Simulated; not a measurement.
Single-point calculation, with input and output: TaN

- system: TaN (P-6m2, 2 atoms in the cell)
- method: DFT r2SCAN, scalar-relativistic, plane waves, PAW, no spin polarisation

The structure derives from an entry of the Crystallography Open Database. Figures and captions count atoms from 1; the log counts them from 0 in places.

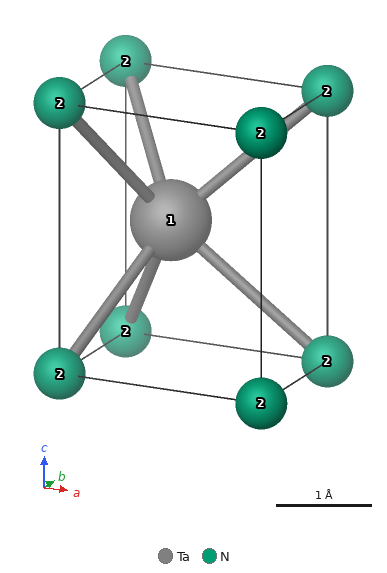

Figure 1. The structure as given in the input (ball-and-stick view of the cell of the calculation, seen slightly off an axis; atoms are numbered from 1 in the order of the input).

**Summary**

- outcome: converged
- space group (tolerance 0.01 Å): P-6m2 (187)
- electrons treated: 18
- free energy: −10331.8043 eV
- Fermi energy: 20.198 eV
- gap on the k-point mesh: none (metallic)
- pressure: −0.24 GPa
- largest force (length of the vector): under 0.001 eV/Å
- hardware: 1 thread of Oxide Virtual Turin-like (Zen 5), 32 GiB of memory available, shared host
- wall time: 14 s
- peak memory: 0.52 GiB

**Remarks**

Spin–orbit coupling is left out, which matters for Ta.

**The input**
```yaml
crystal:
  lattice:
    - [2.9379988584, 0.0, 0.0]
    - [-1.4689994292, 2.5443816477, 0.0]
    - [0.0, 0.0, 2.883]
  atoms:
    - { symbol: Ta, position: [0.3333333333, 0.6666666667, 0.5] }
    - { symbol: "N", position: [0.0, 0.0, 0.0] }
basis:
  ecutwfc: 500
kpoints:
  mp_grid: { grid: [18, 18, 16] }
hamiltonian:
  xc: r2scan
scf:
  occupations: { method: gaussian, width: 0.15 }
output:
  forces: true
  stress: true
  eigenvalues: true
  write_density: true
  write_potential: true
  elf: true
  volumetric_format: npy
```

Command:
```bash
dft run input.yaml --threads 1 --pin off --max-ram 2560MiB --backend cpu --events-out ev --progress --plain --runs-dir out
```

**The program's output**
```
Engine: dft, x86_64-unknown-linux-gnu
Pseudopotentials: kind: paw
Pseudopotential: Ta, paw, valence charge 13, recommended cutoff 500 eV (meta_gga), Ta.paw
Pseudopotential: N, paw, valence charge 5, recommended cutoff 500 eV (meta_gga), N.paw
Functional definition: r2SCAN
  parameter k0 = 0.174
  parameter k1 = 0.065
  parameter a1 = 4.9479
  exchange = r2scan_x(k0 = k0, k1 = k1, a1 = a1)
  correlation = r2scan_c
Crystal: 2 atoms, lattice volume = 21.552 Å³
Basis set: ecut = 500 eV, 551 PW (Γ), exchange–correlation on 96×96×96 points (64 copies of the dense FFT grid, shifted against one another)
Bands: 13, of which v1, the nominal top of the filled ones, is band 9 counted from 1 (8 counted from 0)
Symmetry: 12 space group operations
Space group: P-6m2 (ITA 187), of the structure as read, at distance tolerance 2.8e-5 Å
k-points: 333 of 5184 (time reversal used)
Non-local potential: Ta, projectors of the file, l = 0: 3, l = 1: 2, l = 2: 2, l = 3: 1
Non-local potential: N, projectors of the file, l = 0: 2, l = 1: 2, l = 2: 1
PAW form: soft (Blöchl's): semilocal exchange-correlation on the pseudo side does not see the compensation charge
PAW frozen core: Ta, regenerated for the run's functional (the file was generated under x = pbe(κ = 0.804, μ = 0.2195149727645171), c = pbe(β = 0.06672455060314922))
PAW frozen core: N, regenerated for the run's functional (the file was generated under x = pbe(κ = 0.804, μ = 0.2195149727645171), c = pbe(β = 0.06672455060314922))
PAW one-centre angular grid: Ta, 590 points (default); XC on 160 Gauss nodes
PAW one-centre angular grid: N, 302 points (default); XC on 160 Gauss nodes
Initial density: superposition of atomic densities (neutral atoms: chi_scale 0, normalization atom), corrected by the library's trained network
Initial wavefunctions: pseudopotential atomic-orbital guess
Functional: x = r2scan, c = r2scan; τ floored in thin density (d = 2e-4 eV/Å³)
SCF iter   1: F=—  HF=-10331.701764 eV  |F-HF|=—  |Δ(HF+E_count)|=         —  Δρ=1.10e-2  dr2=9.15e-3  dr2_τ=1.21e-1  ethr=1.77e-3  ⟨swp⟩=5.6  Hψ=22826  notcnv=0
preconditioner: auto → none  [metal: Δε(μ)=0.075 eV  Ē_g=11.683 eV  σ=0.150 eV  W_gap=0.28  n_scr=8 (ndim 8)  ℏωp=25.3 eV  f_vac=0.000  D(μ)=0.05/eV (n_scr^D=0)  sad-step TF]
SCF iter   2: F=—  HF=-10331.800771 eV  |F-HF|=—  |Δ(HF+E_count)|=   9.90e-2  Δρ=8.57e-3  dr2=8.56e-3  dr2_τ=6.14e-4  ethr=5.09e-5  ⟨swp⟩=2.0  Hψ=10320  notcnv=0
SCF iter   3: F=—  HF=-10331.804704 eV  |F-HF|=—  |Δ(HF+E_count)|=   3.93e-3  Δρ=4.59e-3  dr2=3.43e-3  dr2_τ=5.03e-4  ethr=4.75e-5  ⟨swp⟩=2.0  Hψ=5972  notcnv=0
SCF iter   4: F=—  HF=-10331.804552 eV  |F-HF|=—  |Δ(HF+E_count)|=   1.52e-4  Δρ=2.71e-3  dr2=1.59e-3  dr2_τ=1.03e-4  ethr=1.90e-5  ⟨swp⟩=1.9  Hψ=5432  notcnv=0
SCF iter   5: F=—  HF=-10331.804326 eV  |F-HF|=—  |Δ(HF+E_count)|=   2.26e-4  Δρ=4.46e-4  dr2=4.08e-5  dr2_τ=2.88e-6  ethr=8.85e-6  ⟨swp⟩=2.1  Hψ=5346  notcnv=0
SCF iter   6: F=—  HF=-10331.804324 eV  |F-HF|=—  |Δ(HF+E_count)|=   2.78e-6  Δρ=3.20e-5  dr2=2.01e-7  dr2_τ=2.86e-8  ethr=2.27e-7  ⟨swp⟩=2.0  Hψ=5900  notcnv=0
SCF iter   7: F=-10331.804324 eV  HF=-10331.804324 eV  |F-HF|=2.01e-9  |Δ(HF+E_count)|=   3.90e-8  Δρ=1.25e-5  dr2=2.54e-8  dr2_τ=1.65e-9  ethr=5.56e-10  ⟨swp⟩=10.0  Hψ=30891  notcnv=0
SCF 1 converged in 7 iterations: F = -10331.804324 eV  dr2 = 2.54e-8
  greatest PAW one-centre occupation: 0.998 electrons in one spin orbital (limit 2), on the Ta atom at site 0 (counted from 0), in its partial waves of l = 0
```

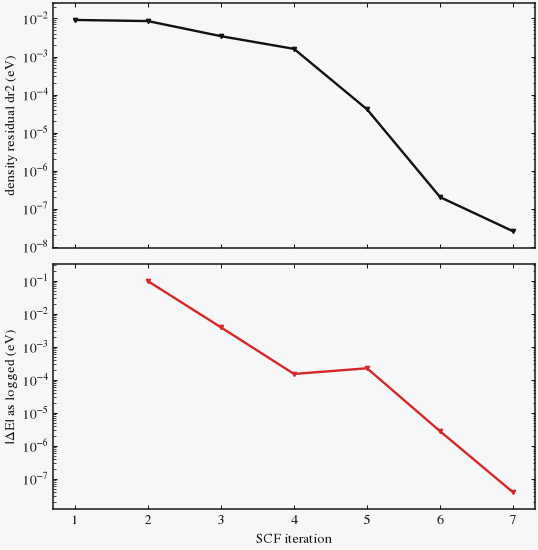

Figure 2. Convergence of the self-consistent field: density residual dr2 and size of the energy change against the SCF iteration. The residual falls at every step.

```
SCF converged after 7 iterations
Free energy (F): -10331.804324 eV
Harris-Foulkes:  -10331.804324 eV  (|F-HF|=2.01e-9)
Internal energy: -10331.803784 eV  (E = F + TS)
E sigma→0 (E₀):  -10331.804054 eV
Entropy (-TS):   -0.000539 eV (-0.270 meV/atom)
Fermi energy:    20.198095 eV
--- Per-component energies (eV) ---
  E_band       = -68.275071
  E_kinetic    = 501.338624
  E_local      = -603.794046  (includes V_loc(G=0)·N_el)
  E_nonlocal   = 59.430543
  E_hartree    = 204.027580
  E_xc         = -265.832666
  E_vxc        = -308.534300  (∫ρ·V_xc dr)
  E_paw        = -8552.164482  (= ΣΔE_a)
  E_vpaw       = -140.597533  (= ΣTr[D̂ρ^β])
  E_aug_tail   = 0.000081  (compensation charges beyond the density's cutoff)
  E_vtau       = 15.825378  (kinetic-family band-sum trace: ∫τ·v_τ [+ j·A + Jᵃ·Aᵃ] dr)
  E_ewald      = -1674.023574
  E_core_change = -0.785845  (= ΣΔE_core)
  E_smearing   = -0.000539  (= −TS)
  E_closure    = 0.000000  (closes the sum)
  Σ components = -10331.804324   (vs F -10331.804324, Δ=0.00e0)
--- Forces (eV/Å), atoms counted from 1 ---
  atom   1  Ta     0.00000000     0.00000000     0.00000000
  atom   2  N      0.00000000     0.00000000     0.00000000
  max |Σ_I F_I| component: 3.33e-16 eV/Å
--- Stress (GPa, compression-positive) ---
       -0.494945       0.000000       0.000000
        0.000000      -0.494945       0.000000
        0.000000       0.000000       0.272243
  P = ⅓ Tr σ = -0.2392 GPa (-2.392 kbar)
--- Band table (eV; the first three rows and the last of 333) ---
  k-point 0: bands = ["-50.1994", "-15.8666", "-15.6085", "-15.6085", "1.4278", "15.3818", "15.3818", "15.8232", "17.0501", "22.6670", "23.9452", "23.9452", "24.4582"]
  k-point 1: bands = ["-50.1974", "-15.9057", "-15.6054", "-15.6054", "1.5092", "15.4150", "15.4150", "15.4550", "17.3651", "22.8181", "23.3479", "23.3479", "24.9105"]
  k-point 2: bands = ["-50.1916", "-16.0156", "-15.5966", "-15.5966", "1.7449", "14.7019", "15.5106", "15.5106", "18.0071", "22.5277", "22.5277", "23.2294", "25.2917"]
  k-point 332: bands = ["-50.0562", "-16.5053", "-16.2355", "-16.1803", "3.4127", "11.7266", "13.3515", "16.0428", "19.6743", "24.9357", "25.3254", "27.1836", "28.2251"]
```

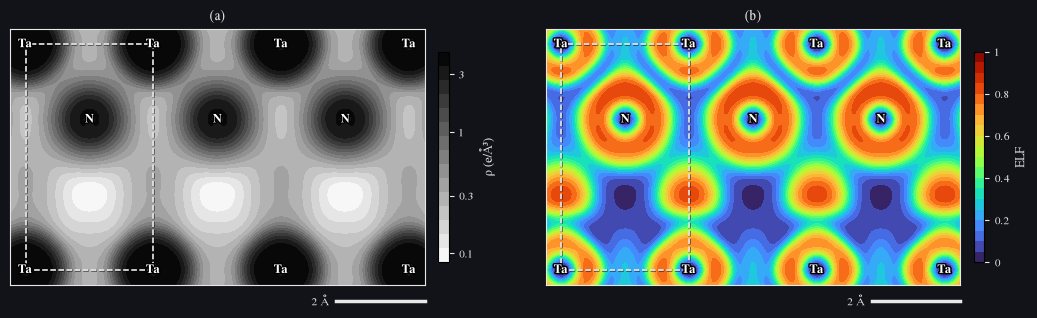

Figure 3. (a) valence electron density; (b) electron localisation function on the (110) plane of the conventional cell. The section cuts through Ta and N sites. Ta–N (2.23 Å): ρ is about 0.54 e/Å³ halfway; the ELF is about 0.20 at the midpoint (no shared pair; the contact is polar). Ta–Ta (2.88 Å): the density is about 0.29 e/Å³ at the midpoint; the ELF is about 0.25 at the midpoint; no localised pair between them. Away from the nuclei the density in this plane falls to 0.08 e/Å³ at its lowest. The strong features right at Ta lie inside the PAW spheres (semicore, d or f shells) and say nothing about bonding. The plotted fields are those of the smooth pseudo-waves, so they aren't physical inside the PAW spheres.

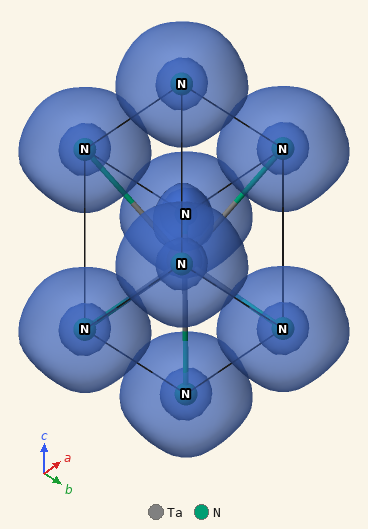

Figure 4. Isosurface of the ELF at 0.6 (blue), seen at an oblique angle. Only the valence region is drawn (cores and ρ < 0.01 e/Å³ removed). Sticks mark near contacts. The outline is the cell set on symmetry axes. Values along some short contacts: Ta–N (2.23 Å): the ELF is about 0.20 at the midpoint (a polar contact without a shared pair, in a metal). Ta–Ta (2.88 Å): the ELF is about 0.25 at the midpoint (no localised pair between them).
